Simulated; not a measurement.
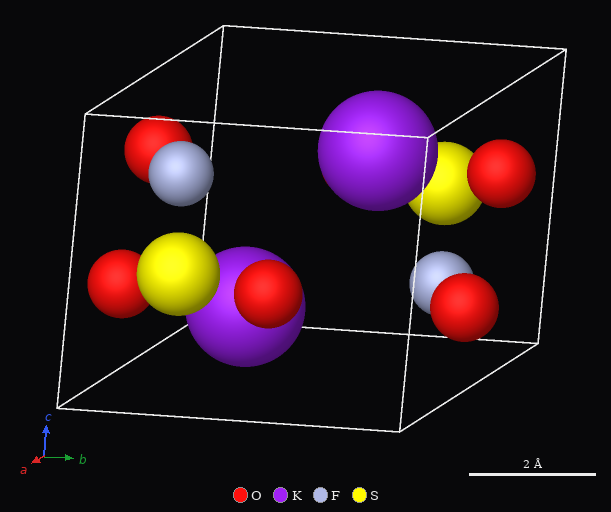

This spheres-only model is shown slightly off an axis. The outline marks the simulation cell.

```yaml
crystal:
  lattice:
    - [7.06127, 0.00000, 0.00000]
    - [0.00000, 5.74375, 0.00000]
    - [-1.43874, 0.00000, 4.50002]
  atoms:
    - { symbol: O, position: [0.68910, 0.03630, 0.33230] }
    - { symbol: O, position: [0.31090, 0.53630, 0.66770] }
    - { symbol: O, position: [0.31090, 0.96370, 0.66770] }
    - { symbol: O, position: [0.68910, 0.46370, 0.33230] }
    - { symbol: K, position: [0.28940, 0.25000, 0.15170] }
    - { symbol: K, position: [0.71060, 0.75000, 0.84830] }
    - { symbol: F, position: [0.88140, 0.25000, 0.78180] }
    - { symbol: F, position: [0.11860, 0.75000, 0.21820] }
    - { symbol: S, position: [0.82780, 0.25000, 0.42450] }
    - { symbol: S, position: [0.17220, 0.75000, 0.57550] }
```

Results below were computed with DFT, PAW plane waves, PBE; the settings were a kinetic-energy cutoff of 420 eV, a 4×5×6 grid in reciprocal space, Fermi-Dirac smearing of 0.1 eV, no spin polarisation.

**What does a Bader analysis give?**

K +0.89 e; S +2.33 e; O -1.25 e; F -0.72 e.

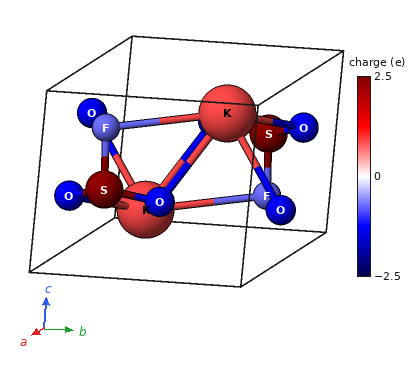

The atoms coloured by those charges.

The picture shows a structure as deposited in the Crystallography Open Database, scaled to 104.3 % of the listed volume; the geometry isn't optimised. It went into a calculation with the program.

At this level of theory the cell isn't at rest (force components up to 4.3 eV/Å), so its distances can differ from those at equilibrium, the more so the softer the solid.

The run behind this (10 atoms in its input) needed 64 s of wall time on one thread (processor not recorded). The command was `dft run input.yaml --threads 1 --pin off --max-ram 2560MiB --backend cpu --events-out ev --progress --plain --runs-dir out`. The program was a development build.
